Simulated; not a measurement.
Single-point calculation, with input and output: Cs$_{2}$O

- system: Cs$_{2}$O (3 atoms in the cell)
- method: DFT, PBEsol, plane waves, PAW, no spin polarisation

The structure derives from an entry of the Crystallography Open Database. The geometry comes from this level: r2SCAN. It belongs to a series of runs on one base structure; here: scf.occupations = gaussian 0.2.

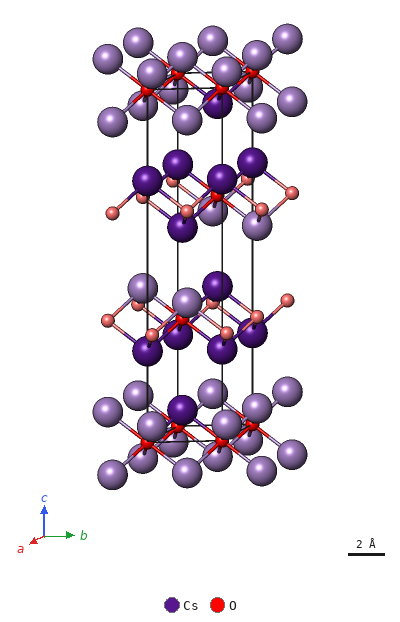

The structure (ball-and-stick view of the cell 3 times as large as that of the calculation, set on its symmetry axes, seen slightly off an axis; neighbours outside the cell are drawn fainter). An atom can appear more than once, as a periodic image. Near neighbours in the periodic cell (some may lie outside the picture): Cs has 3 O at 2.85 Å; O has 6 Cs at 2.85 Å.

### The input
```yaml
crystal:
  lattice:
    - [2.0938251249, 1.2088704995, 6.75678232]
    - [-2.0938251249, 1.2088704995, 6.75678232]
    - [0.0, -2.417740999, 6.75678232]
  atoms:
    - { symbol: Cs, position: [0.2588436384, 0.2588436384, 0.2588436384] }
    - { symbol: Cs, position: [0.7411563616, 0.7411563616, 0.7411563616] }
    - { symbol: O, position: [0.0, 0.0, 0.0] }
kpoints:
  mp_grid: { grid: [6, 6, 6] }
hamiltonian:
  xc: pbesol
scf:
  occupations: { method: gaussian, width: 0.2 }
  n_extra_bands: 4
output:
  forces: true
  stress: true
  eigenvalues: true
```

Run as:
```bash
dft run input.yaml --threads 4 --pin off --max-ram 3686MiB --backend cpu --events-out ev --progress --plain --runs-dir out
```

### The program's output
```
basis.fft_grid_basis auto: the FFT boxes are laid along the combinations [[1, 0, -1], [0, 1, -1], [0, 0, 1]] of the cell's own vectors, 4.188, 4.188 and 7.176 Å long. The dense box has 30×30×48 points. Along the cell's own vectors, as sized, it would have 48×48×48, 2.56 times as many. Of the 12 symmetry operations that the crystal satisfies within crystal.symmetry.tolerance (time reversal apart; of a slab, those that keep its plane) the dense box along the cell's own vectors carries 12, and the one as laid loses 8 of those. basis.fft_grid_basis: typed keeps the cell's own vectors: state it where this run's energies or levels are differenced outside the engine with another run's, or held beside a run that keeps those vectors.
scf.n_extra_bands = 4 over 12 filled bands (N_el = 24.0): the run solves 16 bands
Engine: dft, aarch64-unknown-linux-gnu
Pseudopotentials: kind: paw
Pseudopotential: Cs, paw, valence charge 9, recommended cutoff 420 eV (normal), Cs.paw
Pseudopotential: O, paw, valence charge 6, recommended cutoff 420 eV (normal), O.paw
Functional definition: PBEsol
  exchange = pbesol_x
  correlation = pbesol_c
Crystal: 3 atoms, lattice volume = 102.615 Å³
Basis set: ecut = 420 eV, 1967 PW (Γ), FFT grids on a1−a3, a2−a3, a3, exchange–correlation on 60×60×96 points (8 copies of the dense FFT grid, shifted against one another)
Bands: 16, of which v1, the nominal top of the filled ones, is band 12 counted from 1 (11 counted from 0)
Symmetry: 12 space group operations
Space group: R-3m (ITA 166), of the structure as read, at distance tolerance 4.7e-5 Å
k-points: 32 of 216
Non-local potential: Cs, projectors of the file, l = 0: 3, l = 1: 2, l = 2: 2, l = 3: 2
Non-local potential: O, projectors of the file, l = 0: 2, l = 1: 2, l = 2: 1
PAW form: soft (Blöchl's): semilocal exchange-correlation on the pseudo side does not see the compensation charge
PAW frozen core: Cs, regenerated for the run's functional, and the local potential with it (the file was generated under x = pbe(κ = 0.804, μ = 0.2195149727645171), c = pbe(β = 0.06672455060314922))
PAW frozen core: O, regenerated for the run's functional, and the local potential with it (the file was generated under x = pbe(κ = 0.804, μ = 0.2195149727645171), c = pbe(β = 0.06672455060314922))
PAW one-centre angular grid: Cs, 194 points (default); XC on 64 Gauss nodes
PAW one-centre angular grid: O, 110 points (default); XC on 64 Gauss nodes
Initial density: superposition of atomic densities (neutral atoms: chi_scale 0, normalization atom), corrected by the library's trained network
Initial wavefunctions: pseudopotential atomic-orbital guess
Functional: x = pbesol(κ = 0.804, μ = 0.12345679012345678), c = pbesol(β = 0.046)
SCF iter   1: F=—  HF=-11733.106773 eV  |F-HF|=—  |Δ(HF+E_count)|=         —  Δρ=1.42e-2  dr2=2.61e-1  ethr=1.77e-3  ⟨swp⟩=7.1  Hψ=2881  notcnv=0
preconditioner: auto → Resta (q_TF=auto, 2.142 Å⁻¹)  ε∞=3.7  [insulator: Δε(μ)=0.603 eV  Ē_g=9.939 eV  σ=0.200 eV  W_gap=0.94  n_scr=22 (ndim 8)  ℏωp=16.4 eV  f_vac=0.074  D(μ)=0.02/eV (n_scr^D=0)  ε∞_Penn≈3.7]
SCF iter   2: F=—  HF=-11733.097018 eV  |F-HF|=—  |Δ(HF+E_count)|=   9.75e-3  Δρ=1.34e-2  dr2=1.76e-1  ethr=1.09e-3  ⟨swp⟩=2.0  Hψ=1180  notcnv=0
SCF iter   3: F=—  HF=-11733.066450 eV  |F-HF|=—  |Δ(HF+E_count)|=   3.06e-2  Δρ=1.20e-3  dr2=1.23e-3  ethr=7.33e-4  ⟨swp⟩=2.0  Hψ=625  notcnv=0
SCF iter   4: F=—  HF=-11733.066889 eV  |F-HF|=—  |Δ(HF+E_count)|=   4.39e-4  Δρ=5.83e-4  dr2=4.95e-4  ethr=5.13e-6  ⟨swp⟩=2.0  Hψ=1152  notcnv=0
SCF iter   5: F=—  HF=-11733.066872 eV  |F-HF|=—  |Δ(HF+E_count)|=   1.73e-5  Δρ=1.79e-4  dr2=4.54e-5  ethr=2.06e-6  ⟨swp⟩=2.0  Hψ=604  notcnv=0
SCF iter   6: F=—  HF=-11733.066882 eV  |F-HF|=—  |Δ(HF+E_count)|=   1.03e-5  Δρ=3.49e-5  dr2=1.87e-6  ethr=1.89e-7  ⟨swp⟩=2.1  Hψ=808  notcnv=0
SCF iter   7: F=—  HF=-11733.066883 eV  |F-HF|=—  |Δ(HF+E_count)|=   1.21e-6  Δρ=1.82e-5  dr2=4.97e-7  ethr=7.78e-9  ⟨swp⟩=2.0  Hψ=780  notcnv=0
SCF iter   8: F=-11733.066883 eV  HF=-11733.066883 eV  |F-HF|=2.33e-10  |Δ(HF+E_count)|=   2.21e-8  Δρ=1.84e-6  dr2=6.64e-9  ethr=4.17e-10  ⟨swp⟩=3.5  Hψ=2231  notcnv=0
SCF 1 converged in 8 iterations: F = -11733.066883 eV  dr2 = 6.64e-9
  greatest PAW one-centre occupation: 0.928 electrons in one spin orbital (limit 2), on the Cs atom at site 1 (counted from 0), in its partial waves of l = 0
```

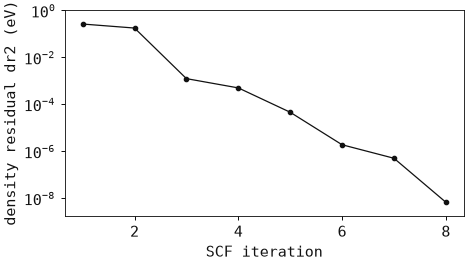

Convergence of the self-consistent field: density residual dr2 against the SCF iteration. The residual falls at every step.

```
SCF converged after 8 iterations
Free energy (F): -11733.066883 eV
Harris-Foulkes:  -11733.066883 eV  (|F-HF|=2.33e-10)
Internal energy: -11733.066864 eV  (E = F + TS)
E sigma→0 (E₀):  -11733.066874 eV
Entropy (-TS):   -0.000019 eV (-0.006 meV/atom)
Fermi energy:    6.313109 eV
--- Per-component energies (eV) ---
  E_band       = -74.783692
  E_kinetic    = 460.212169
  E_local      = -1034.167840  (includes V_loc(G=0)·N_el)
  E_nonlocal   = 111.074301
  E_hartree    = 407.516390
  E_xc         = -420.395352
  E_vxc        = -348.763794  (∫ρ·V_xc dr)
  E_paw        = -10118.613346  (= ΣΔE_a)
  E_vpaw       = -78.173248  (= ΣTr[D̂ρ^β])
  E_aug_tail   = 0.002358  (compensation charges beyond the density's cutoff)
  E_ewald      = -1139.019152
  E_core_change = 0.323608  (= ΣΔE_core)
  E_smearing   = -0.000019  (= −TS)
  E_closure    = 0.000000  (closes the sum)
  Σ components = -11733.066883   (vs F -11733.066883, Δ=0.00e0)
--- Forces (eV/Å), atoms counted from 1 ---
  atom   1  Cs     0.00000000     0.00000000     0.16107040
  atom   2  Cs     0.00000000    -0.00000000    -0.16107040
  atom   3  O      0.00000000     0.00000000    -0.00000000
  max |Σ_I F_I| component: 5.55e-17 eV/Å
--- Stress (GPa, compression-positive) ---
       -0.858092       0.000000      -0.000000
        0.000000      -0.858092      -0.000000
       -0.000000      -0.000000      -0.639598
  P = ⅓ Tr σ = -0.7853 GPa (-7.853 kbar)
--- Band table (eV; the first three rows and the last of 32) ---
  k-point 0: bands = ["-15.7032", "-15.4109", "-8.7620", "-2.9001", "-1.9300", "-1.9300", "-1.7578", "-1.7578", "-1.7561", "4.9157", "5.2546", "5.2546", "6.7214", "9.4393", "10.9001", "10.9001"]
  k-point 1: bands = ["-15.6483", "-15.3952", "-8.7957", "-2.9028", "-2.2657", "-2.0314", "-1.9248", "-1.8049", "-1.7956", "5.0943", "5.2685", "5.3518", "7.3977", "9.5295", "10.2119", "10.8354"]
  k-point 2: bands = ["-15.5237", "-15.3748", "-8.8749", "-2.9099", "-2.6459", "-2.3235", "-2.2082", "-1.9991", "-1.9113", "5.2298", "5.5125", "5.6604", "8.1455", "9.2867", "10.0919", "10.1502"]
  k-point 31: bands = ["-15.6519", "-15.4677", "-8.7505", "-2.3807", "-2.3756", "-1.8805", "-1.8805", "-1.8108", "-1.8108", "4.8514", "5.2662", "5.2662", "7.9076", "8.7756", "10.1359", "11.2058"]
```

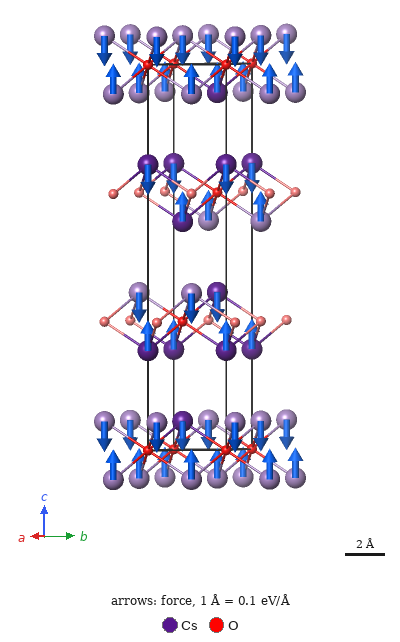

Forces on the atoms as blue arrows (ball-and-stick view of the cell 3 times as large as that of the calculation, set on its symmetry axes, seen at an oblique angle; neighbours outside the cell are drawn fainter). The largest act on Cs1, Cs2 (0.16 eV/Å). Atoms are counted from 1 in the order of the input and aren't labelled in the picture. The geometry is not a stationary point of this energy.

### Summary

| quantity | value |
| --- | --- |
| outcome | converged |
| space group (tolerance 0.01 Å) | R-3m (166) |
| electrons treated | 24 |
| free energy | −11733.0669 eV |
| Fermi energy | 6.313 eV |
| band gap | 0.91 eV |
| pressure | −0.79 GPa |
| largest force (length of the vector) | 0.161 eV/Å |
| hardware | 4 threads of Arm Neoverse N1, 112 GiB of memory available, shared host |
| wall time | 1.9 s (CPU time 6.2 s) |
| peak memory | 0.4 GiB |

Settings chosen away from the usual ones: scf.occupations = gaussian 0.2.
